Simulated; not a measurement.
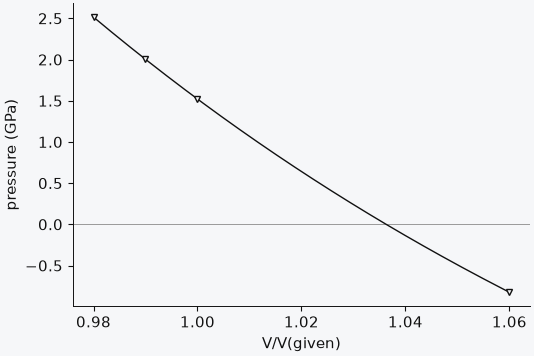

The plot gives the computed pressure against V/V(given) for AgBr, space group Fm-3m (No. 225).

Cell as given: a = 4.081 Å, b = 4.081 Å, c = 4.081 Å, α = 60.00°, β = 60.00°, γ = 60.00°; 2 atoms.

How it was computed, with an electronic-structure code: periodic Kohn-Sham DFT of a crystal at fixed atoms, scaled to the stated factor times the given cell; pressure positive in compression. Level: PBE.

method all-electron PAW; relativity scalar; k mesh 7×7×7; occupations Fermi–Dirac; smearing width 0.03 eV; nucleus Gaussian.

V(given) is 24.04 Å³/atom.

Tabulate the plotted points.

| V/V(given) | pressure (GPa) |
| --- | --- |
| 0.98 | 2.515 |
| 0.99 | 2.003 |
| 1.00 | 1.521 |
| 1.06 | −0.824 |

Timing: 4 timed runs behind this (inputs of 2 atoms) took 2.4 to 5.6 s of wall time each, on one thread of Intel Xeon 6975P-C (Granite Rapids). The hosts were shared with other jobs. The program was a development build.
